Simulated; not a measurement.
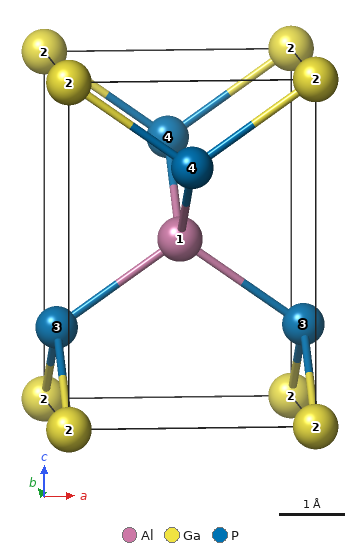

The starting point is crystalline AlGaP₂ (built on the database structure type) at its r2SCAN-relaxed geometry. A ball-and-stick model of the cell of the calculation, seen from a free direction.

All numbers below come from an electronic-structure code, DFT, PBE, plane waves, PAW. (plane-wave cutoff 420 eV; k-point mesh 6 × 6 × 6; occupations fermi dirac; smearing width 0.02 eV; no spin polarisation)

The variant: The cell is strained by −2.8 % along a and none across it (volume −2.8 %). The atoms were relaxed with r2SCAN under that strain, and this is a single point on that geometry.

Q: What is the effect?

A: Energy change: +15.4 meV per atom. The pressure goes from 1.9 to 4.6 GPa. The principal stresses (compression positive) are 6.9 GPa along a, 3.8 GPa along c, 3.0 GPa along b. The largest force is 0.09 eV/Å, on P4, along −c. Among the bonded contacts that change: Ga–P 2.368 → 2.336 to 2.354 Å, Al–P 2.366 → 2.337 to 2.354 Å. The space group (tolerance 0.01 Å) goes from P-4m2 (No. 115) to Pmm2 (No. 25).

Drawn alike, the variant:

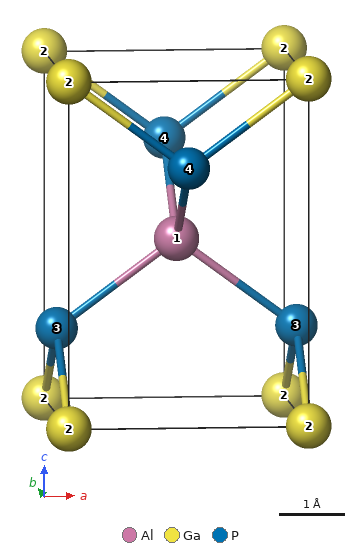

Cost: of two timed runs behind this (PBE single point; inputs of 4 atoms), the shorter took 1.8 s of wall time and the longer 2.5 s, on 4 threads of Intel Xeon Platinum 8488C (Sapphire Rapids). The hosts were shared with other jobs. The program was a development build.
